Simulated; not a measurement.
## Single-point calculation, with input and output: Ta27SN26 (part 3 of 3)

Continued. System: Ta27SN26 (defect cell, 54 atoms in the cell). Method: DFT PBE, scalar-relativistic, plane waves, PAW, spin-polarised; cutoff 420 eV, 3×3×2 k-mesh, Gaussian smearing of 0.05 eV, collinear spins. The structure derives from an entry of the Crystallography Open Database.

**Output, continued**
```
  k-point 0 ↑: bands = ["-47.9785", "-47.9492", "-47.9393", "-47.9393", "-47.9126", "-47.9111", "-47.9110", "-47.8993", "-47.8874", "-47.8874", ... 89 levels left out ..., "-14.1242", "-14.1242", "-14.1173", "-14.0444", "-14.0444", "-13.9926", "-13.9926", "-13.9624", "-13.9624", "2.5935", "4.2149", "4.2565", "4.2566", "4.2860", "4.2861", "4.3382", "4.4251", "4.4470", "4.6489", "4.6489", "4.6535", "4.6536", "4.6621", "4.6621", "4.6951", "4.6952", "4.7095", "4.7304", "4.7440",
      "4.7763", "4.7792", "4.7795", "4.8612", "4.9154", "5.2839", "5.2953", "11.9524", "12.1519", "12.1519", "12.2688", "12.5273", "12.6761", "12.6761", "12.7494", "12.7494", "12.7779", "12.7936", "12.7937", "12.8067", "12.8295", "12.8295", "12.8385", "12.8385", "12.8395", "12.8395", "12.8689", "12.8689", "12.8787", "12.8787", "12.9021", "12.9292", "13.0161", "13.9141", "14.0454", "14.1206", "14.1240", "14.5226", "14.5226", "14.6941",
      "14.6941", "14.7575", "14.8598", "14.8769", "14.8770", "14.8833", "14.8833", "14.8892", "14.9388", "14.9388", "14.9754", "15.1220", "15.3090", "15.3345", "15.3346", "15.4225", "15.4658", "15.4774", "15.4774", "15.4947", "15.4978", "15.4979", "15.5112", "15.5112", "15.5247", "15.5330", "15.5330", "15.6120", "15.6120", "15.6381", "15.6381", "15.6381", "15.6382", "15.7076", "15.8153", "15.8324", "15.8324", "16.1854", "16.4443", "16.4443",
      "16.5031", "16.5032", "16.8494", "16.8760", "16.8760", "16.9789", "16.9789", "16.9827", "17.2353", "17.2353", "17.2968", "17.3551", "17.3551", "17.4029", "17.4745", "18.6363", "18.6364", "18.8834", "18.9132", "18.9132", "18.9801", "18.9802", "19.0158", "19.0158", "19.0254", "19.0904", "19.1288", "19.8440", "19.8441", "19.9604", "19.9604", "20.5420", "20.5420", "20.5638", "20.5638", "20.6778", "20.6779", "21.3269", "21.3951", "21.3952",
      "21.4581", "21.9688", "21.9688", "22.6205", "22.8561", "22.8562", "22.8719", "22.8777", "22.8921", "22.8922", "22.9419", "22.9420", "22.9764", "23.0288", "23.0946", "23.1530", "23.1530", "23.1946", "23.1946", "23.2269", "23.2427", "23.2428", "23.2888", "23.2889", "23.2890", "23.3256", "23.3680", "23.3754", "23.5136", "23.5181", "23.5182", "23.5609", "23.5609", "23.5830", "23.6053", "23.6054", "23.6603", "23.6836", "23.6836", "23.7232",
      "23.7232", "23.7336", "24.0233", "24.0233", "24.1898", "24.1898", "24.2916", "24.2916", "24.4184", "24.4185", "24.4843"]
  k-point 1 ↑: bands = ["-47.9739", "-47.9560", "-47.9356", "-47.9356", "-47.9164", "-47.9164", "-47.9040", "-47.9018", "-47.8878", "-47.8787", ... 89 levels left out ..., "-14.1137", "-14.1137", "-14.0999", "-14.0307", "-14.0307", "-14.0160", "-14.0160", "-13.9529", "-13.9529", "3.1166", "3.1771", "4.3579", "4.3980", "4.3980", "4.4215", "4.4216", "4.4315", "4.4316", "4.4773", "4.4773", "4.4907", "4.4988", "4.5294", "4.6043", "4.7117", "4.7139", "4.7139", "4.7589", "4.7590",
      "4.8058", "4.8720", "5.0814", "5.1584", "5.1614", "5.1689", "5.2649", "10.9638", "11.9764", "11.9764", "12.3611", "12.5304", "12.5304", "12.8554", "12.8555", "12.8729", "12.8729", "12.8843", "12.8981", "12.8981", "12.9213", "12.9214", "12.9254", "12.9255", "12.9289", "12.9535", "12.9616", "12.9755", "13.5438", "13.5438", "13.6935", "13.6935", "13.7582", "13.8356", "13.8356", "13.8786", "13.9204", "13.9204", "14.5613", "14.5890",
      "14.6227", "14.6227", "14.6343", "14.7140", "14.7400", "14.7433", "14.7582", "14.7582", "14.7918", "14.8441", "15.0189", "15.0213", "15.0214", "15.0266", "15.0267", "15.0317", "15.0821", "15.0821", "15.0861", "15.1067", "15.1068", "15.1402", "15.1402", "15.1449", "15.1522", "15.1682", "15.1683", "15.2264", "16.0173", "16.0173", "16.0655", "16.0655", "16.3058", "16.3395", "16.3395", "16.3513", "16.4088", "16.4157", "16.4157", "16.4397",
      "16.4397", "16.4598", "16.4598", "16.5205", "16.5205", "16.5398", "16.6494", "16.6495", "18.0162", "18.0162", "18.0262", "18.0263", "18.1546", "18.1580", "18.1580", "18.1955", "18.1955", "18.1955", "18.2107", "18.2490", "18.8147", "18.8615", "18.8615", "18.8792", "19.0554", "19.1011", "19.1011", "19.1969", "19.8253", "19.8253", "19.8859", "19.8859", "20.0787", "20.0787", "20.3322", "20.3322", "21.9678", "21.9679", "22.0641", "22.0642",
      "22.4761", "22.4761", "22.5955", "22.5956", "22.6285", "22.6286", "22.7977", "22.9437", "22.9457", "22.9457", "22.9814", "23.0425", "23.0425", "23.0441", "23.0516", "23.0516", "23.1057", "23.1057", "23.1332", "23.1597", "23.1733", "23.2558", "23.2957", "23.2957", "23.3046", "23.3046", "23.3387", "23.3388", "23.3771", "23.5058", "23.5058", "23.5550", "23.5875", "23.5881", "23.6500", "23.6500", "23.6636", "23.6636", "23.8118", "23.8119",
      "23.8192", "23.8475", "23.9028", "23.9584", "23.9584", "23.9646", "23.9647", "24.0098", "24.0114", "24.0509", "24.1044"]
  k-point 2 ↑: bands = ["-47.9738", "-47.9455", "-47.9448", "-47.9401", "-47.9170", "-47.9118", "-47.9094", "-47.8981", "-47.8897", "-47.8853", ... 89 levels left out ..., "-14.1433", "-14.1347", "-14.1024", "-14.0870", "-14.0819", "-14.0711", "-14.0554", "-14.0165", "-13.9884", "2.8442", "3.4956", "4.0154", "4.0249", "4.4576", "4.4995", "4.5825", "4.5995", "4.6403", "4.6419", "4.6598", "4.6662", "4.6913", "4.6946", "4.7166", "4.7351", "4.7384", "4.7438", "4.7504", "4.7560",
      "4.7855", "4.7855", "4.8358", "4.8381", "4.8817", "5.1164", "5.1280", "11.9372", "12.0585", "12.1281", "12.3515", "12.4857", "12.5416", "12.5494", "12.5568", "12.6007", "12.7078", "12.7457", "12.8048", "12.8500", "12.8547", "12.8668", "12.8787", "12.8805", "12.8922", "12.9692", "13.1303", "13.1315", "13.1608", "13.2058", "13.2158", "13.2592", "13.8134", "13.8676", "13.9564", "13.9966", "14.0058", "14.2335", "14.2914", "14.3079",
      "14.3262", "14.4387", "14.4925", "14.4938", "14.5135", "14.7474", "14.8091", "15.0815", "15.1385", "15.1618", "15.1916", "15.2027", "15.2269", "15.2324", "15.2592", "15.2751", "15.3295", "15.3378", "15.4281", "15.4480", "15.4519", "15.5413", "15.5423", "15.5731", "15.5843", "15.5894", "15.5976", "15.7680", "15.7905", "15.8181", "15.8430", "15.8712", "15.9294", "15.9514", "15.9629", "16.0148", "16.0555", "16.0728", "16.2357", "16.2381",
      "16.3035", "16.3563", "16.3773", "16.3957", "16.4579", "16.5179", "16.5399", "16.9686", "17.1246", "17.1744", "17.1780", "17.6797", "17.7086", "18.0503", "18.0754", "18.6675", "18.7561", "18.8545", "18.8690", "18.9148", "18.9492", "19.1888", "19.2698", "19.2822", "19.3254", "19.4137", "19.4222", "19.4232", "19.5406", "19.5871", "19.5990", "19.7090", "19.7124", "19.7194", "19.7578", "20.8102", "20.9440", "21.6049", "21.7251", "21.8963",
      "21.9090", "22.0974", "22.1459", "22.1555", "22.2022", "22.2028", "22.3262", "22.4156", "22.4391", "22.5790", "22.5870", "22.6420", "22.7712", "22.7960", "22.8019", "22.8431", "22.8858", "23.0070", "23.2631", "23.3245", "23.3269", "23.3378", "23.4184", "23.4372", "23.4517", "23.5293", "23.5314", "23.5748", "23.6713", "23.7006", "23.7385", "23.7808", "23.8239", "23.9227", "24.0380", "24.0935", "24.1244", "24.1261", "24.1822", "24.2204",
      "24.2500", "24.2729", "24.2901", "24.2991", "24.3194", "24.3307", "24.4089", "24.4534", "24.5298", "24.5344", "24.5386"]
  k-point 7 ↓: bands = ["-47.9669", "-47.9476", "-47.9421", "-47.9390", "-47.9258", "-47.9208", "-47.9021", "-47.8896", "-47.8877", "-47.8860", ... 89 levels left out ..., "-14.1233", "-14.1192", "-14.1096", "-14.1049", "-14.1011", "-14.0936", "-14.0421", "-14.0349", "-14.0280", "3.5915", "3.7128", "3.7290", "3.7292", "3.7423", "3.7427", "4.5939", "4.5974", "4.6054", "4.7009", "4.7023", "4.7032", "4.7078", "4.7189", "4.7234", "4.7313", "4.7690", "4.7794", "4.9238", "4.9474",
      "4.9515", "4.9520", "4.9538", "4.9722", "5.0250", "5.0650", "5.0720", "11.7050", "12.0223", "12.0274", "12.0388", "12.0505", "12.3606", "12.3991", "12.4016", "12.4268", "12.9011", "12.9493", "12.9623", "13.2337", "13.2355", "13.2358", "13.2416", "13.2449", "13.2798", "13.2903", "13.2907", "13.3139", "13.3144", "13.3254", "13.3266", "13.3686", "13.3761", "13.4311", "14.3342", "14.3365", "14.3523", "14.3932", "14.4004", "14.4114",
      "14.4646", "14.4944", "14.5008", "14.5028", "14.5225", "14.6522", "14.7838", "14.7908", "14.8398", "14.8609", "14.8639", "14.8881", "14.8908", "14.9197", "14.9201", "14.9305", "14.9328", "14.9473", "15.3928", "15.4410", "15.5188", "15.5242", "15.5719", "15.6358", "15.7181", "15.7215", "15.7558", "15.8240", "15.8248", "15.8323", "15.8360", "15.8421", "15.8454", "15.8603", "15.8735", "15.9175", "16.1026", "16.1350", "16.1709", "16.1821",
      "16.1842", "16.2633", "16.2678", "16.2717", "16.2889", "16.3000", "16.3068", "16.3813", "18.2417", "18.2423", "18.3132", "18.3147", "18.3236", "18.3965", "18.4250", "18.4821", "18.4950", "18.5330", "18.5590", "18.5860", "18.7571", "18.7938", "18.8817", "18.9072", "18.9159", "18.9363", "18.9766", "19.0094", "19.0197", "19.0266", "19.0408", "19.1330", "19.9085", "19.9214", "20.0126", "21.4395", "21.4563", "21.4907", "21.6199", "21.6230",
      "21.7294", "21.7528", "21.7592", "21.8140", "21.8218", "21.8902", "21.8963", "21.9222", "21.9407", "21.9813", "22.6744", "22.8480", "22.8620", "22.8689", "22.8689", "22.8740", "23.0349", "23.1089", "23.2011", "23.2741", "23.3119", "23.3311", "23.3683", "23.3734", "23.5405", "23.7752", "24.0484", "24.1058", "24.1533", "24.1567", "24.1591", "24.1996", "24.2108", "24.2187", "24.2221", "24.2496", "24.2870", "24.3193", "24.3360", "24.3633",
      "24.3795", "24.3839", "24.4830", "24.5329", "24.5735", "24.6069", "24.6078", "24.6106", "24.6167", "24.6619", "24.7538"]
--- Löwdin populations: 54 sites ---
  site symbol       q [e]    m [muB]
     0     Ta     12.3542    -0.0000
     1     Ta     12.2493    -0.0000
     2     Ta     12.3542    -0.0000
     3     Ta     12.2379    -0.0000
     4     Ta     12.2356    -0.0000
     5     Ta     12.2379    -0.0000
     6     Ta     12.3543    -0.0000
     7     Ta     12.2493    -0.0000
     8     Ta     12.3543    -0.0000
     9     Ta     12.2346    -0.0000
    10     Ta     12.2313    -0.0000
    11     Ta     12.2346    -0.0000
    12     Ta     12.2379    -0.0000
    13     Ta     12.2356    -0.0000
    14     Ta     12.2379    -0.0000
    15     Ta     12.2379    -0.0000
    16     Ta     12.2356    -0.0000
    17     Ta     12.2379    -0.0000
    18     Ta     12.2346    -0.0000
    19     Ta     12.2313    -0.0000
    20     Ta     12.2346    -0.0000
    21     Ta     12.2347    -0.0000
    22     Ta     12.2314    -0.0000
    23     Ta     12.2347    -0.0000
    24     Ta     12.3543    -0.0000
    25     Ta     12.2493    -0.0000
    26     Ta     12.3543    -0.0000
    27      S      5.7271     0.0000
    28      N      5.6840     0.0000
    29      N      5.6840     0.0000
    30      N      5.6826     0.0000
    31      N      5.6781     0.0000
    32      N      5.6781     0.0000
    33      N      5.6826     0.0000
    34      N      5.6781     0.0000
    35      N      5.6781     0.0000
    36      N      5.6826     0.0000
    37      N      5.6781     0.0000
    38      N      5.6781     0.0000
    39      N      5.6826     0.0000
    40      N      5.6781     0.0000
    41      N      5.6781     0.0000
    42      N      5.6802     0.0000
    43      N      5.6836     0.0000
    44      N      5.6836     0.0000
    45      N      5.6826     0.0000
    46      N      5.6781     0.0000
    47      N      5.6781     0.0000
    48      N      5.6771     0.0000
    49      N      5.6790    -0.0000
    50      N      5.6790    -0.0000
    51      N      5.6826     0.0000
    52      N      5.6781     0.0000
    53      N      5.6781     0.0000
  spilling = 0.005094 (of n_electrons = 487.000000)
--- Bader charges: 54 sites ---
  site symbol  charge [e]  shift [e]    m [muB]
     0     Ta      1.5469     0.0020     0.0000
     1     Ta      1.5752     0.0017     0.0000
     2     Ta      1.5469     0.0020     0.0000
     3     Ta      1.6053     0.0017     0.0000
     4     Ta      1.6110     0.0015     0.0000
     5     Ta      1.6053     0.0017     0.0000
     6     Ta      1.5469     0.0020     0.0000
     7     Ta      1.5752     0.0017     0.0000
     8     Ta      1.5469     0.0020     0.0000
     9     Ta      1.5864     0.0019     0.0000
    10     Ta      1.6009     0.0016     0.0000
    11     Ta      1.5865     0.0019     0.0000
    12     Ta      1.6053     0.0017     0.0000
    13     Ta      1.6110     0.0015     0.0000
    14     Ta      1.6053     0.0017     0.0000
    15     Ta      1.6053     0.0017     0.0000
    16     Ta      1.6110     0.0015     0.0000
    17     Ta      1.6053     0.0017     0.0000
    18     Ta      1.5865     0.0019     0.0000
    19     Ta      1.6009     0.0016     0.0000
    20     Ta      1.5865     0.0019     0.0000
    21     Ta      1.5865     0.0019     0.0000
    22     Ta      1.6009     0.0016     0.0000
    23     Ta      1.5865     0.0019     0.0000
    24     Ta      1.5469     0.0020     0.0000
    25     Ta      1.5752     0.0017     0.0000
    26     Ta      1.5469     0.0020     0.0000
    27      S     -1.2913     0.0042     0.0000
    28      N     -1.5795     0.0020     0.0000
    29      N     -1.5795     0.0020     0.0000
    30      N     -1.5915     0.0018     0.0000
    31      N     -1.6011     0.0015     0.0000
    32      N     -1.6011     0.0015     0.0000
    33      N     -1.5915     0.0018     0.0000
    34      N     -1.6011     0.0015     0.0000
    35      N     -1.6011     0.0015     0.0000
    36      N     -1.5915     0.0018     0.0000
    37      N     -1.6011     0.0015     0.0000
    38      N     -1.6011     0.0015     0.0000
    39      N     -1.5915     0.0018     0.0000
    40      N     -1.6011     0.0015     0.0000
    41      N     -1.6011     0.0015     0.0000
    42      N     -1.5929     0.0018     0.0000
    43      N     -1.6001     0.0018     0.0000
    44      N     -1.6001     0.0018     0.0000
    45      N     -1.5915     0.0018     0.0000
    46      N     -1.6010     0.0015     0.0000
    47      N     -1.6011     0.0015     0.0000
    48      N     -1.5964     0.0018     0.0000
    49      N     -1.5959     0.0017     0.0000
    50      N     -1.5959     0.0017     0.0000
    51      N     -1.5915     0.0018     0.0000
    52      N     -1.6011     0.0015     0.0000
    53      N     -1.6011     0.0015     0.0000
  estimated error of the sums over rays = 6.1e-4 e
```

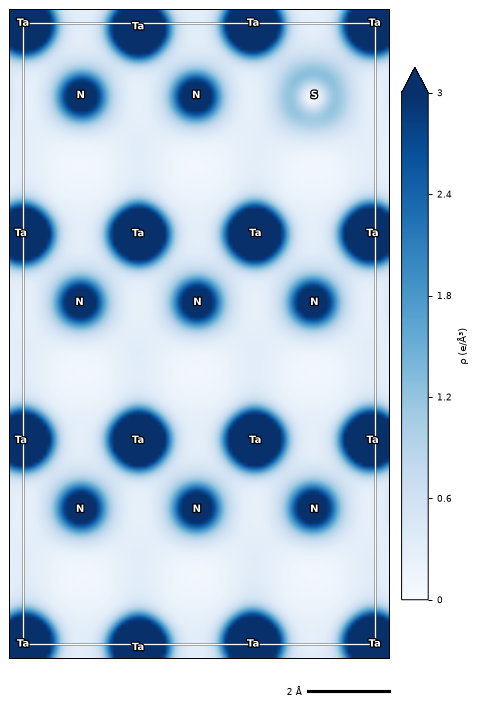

**Figure 1.** Valence electron density on the (110) plane of the calculation cell. Ta–N (2.21 Å): ρ at the midpoint is about 0.57 e/Å³. Ta–S (2.32 Å): the density is about 0.64 e/Å³ at the midpoint. Ta–Ta (2.83 Å): ρ at the midpoint is about 0.32 e/Å³. Ta–N (2.21 Å): ρ is about 0.57 e/Å³ halfway. Ta–N (2.27 Å): ρ is about 0.5 e/Å³ halfway. Away from the nuclei the density in this plane falls to 0.09 e/Å³ at its lowest. The plotted fields are those of the smooth pseudo-waves, so they aren't physical inside the PAW spheres.

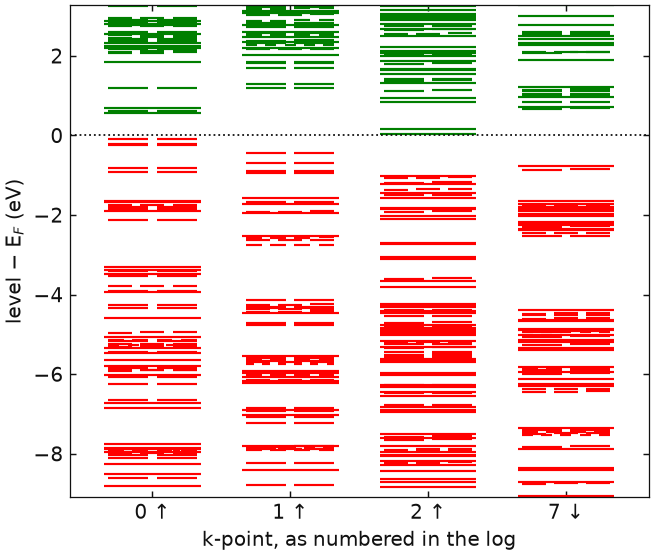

**Figure 2.** Kohn–Sham levels near the Fermi level (dotted) at the few k-points that the log prints; levels within 0.02 eV of each other stand side by side. The system is metallic on the full mesh.

The run behind this (54 atoms in its input) took 7.8 min of wall time on 8 threads of AMD EPYC 7R43 (Zen 3), with a peak memory of 7 GiB. Launch command: `dft run input.yaml --threads 8 --pin off --max-ram 16384MiB --backend cpu --events-out ev --progress --plain --runs-dir out`. The host was shared, so the time is rough. The program was a development build.
